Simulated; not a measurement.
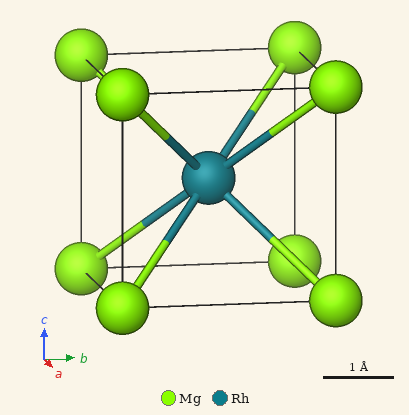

Figure: ball-and-stick view slightly off an axis. Thin lines show the conventional unit cell, with boundary atoms drawn in all their periodic places. Cell: a = 3.12 Å, b = 3.12 Å, c = 3.12 Å, α = 90.00°, β = 90.00°, γ = 90.00°.

The structure was taken from a structure as deposited in the Crystallography Open Database. Earlier steps of the study may have refined or changed the cell and positions. An electronic-structure calculation with the program was run on it.

Question: What can be read from this drawing?

Answer: The material is MgRh. Its lattice is primitive cubic, its space group Pm-3m (No. 221). Among the common structure types it is caesium chloride (CsCl, B2) type. In the cell are 1 Mg, 1 Rh, which makes 1 formula unit. About every Mg there are eight Rh in a cubic arrangement at about 2.7 Å. About every Rh there are eight Mg in a cubic arrangement at about 2.7 Å. Some metal-metal contacts may not be counted. The bonds build a three-dimensional framework.

Setup: DFT LDA, scalar-relativistic, plane waves, PAW; a plane-wave cutoff of 420 eV, a 14×14×14 grid in reciprocal space, Gaussian smearing of 0.1 eV, no spin polarisation.

Question: How large a gap does the method give, if there is one?

Answer: No gap: in this calculation bands cross the Fermi level.

Question: List the Bader charges.

Answer: Mg +1.50 e; Rh -1.50 e.

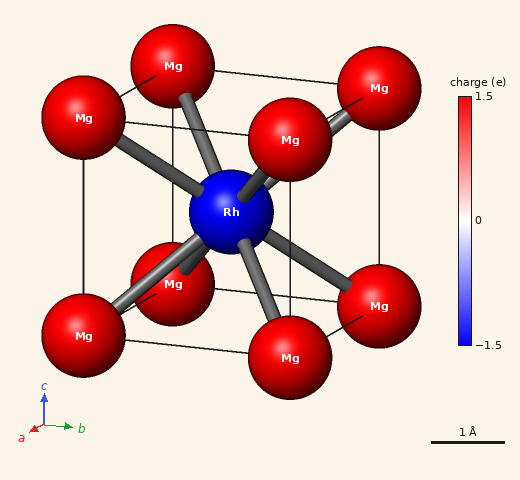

The atoms coloured by those charges. The run's cell of 2 atoms is drawn.

Question: Do the forces and the stress vanish for this geometry?

Answer: No. All forces vanish to within 0.01 eV/Å. The pressure is -8.7 GPa, so the cell would contract.

The LDA single point behind this (2 atoms in its input) needed 14 s on one thread of Arm Neoverse V2, with a peak memory of 0.35 GiB. Launch command: `dft run input.yaml --threads 1 --pin off --max-ram 2560MiB --backend cpu --events-out ev --progress --plain --runs-dir out`. The host was shared, so the time is rough. The program was a development build.
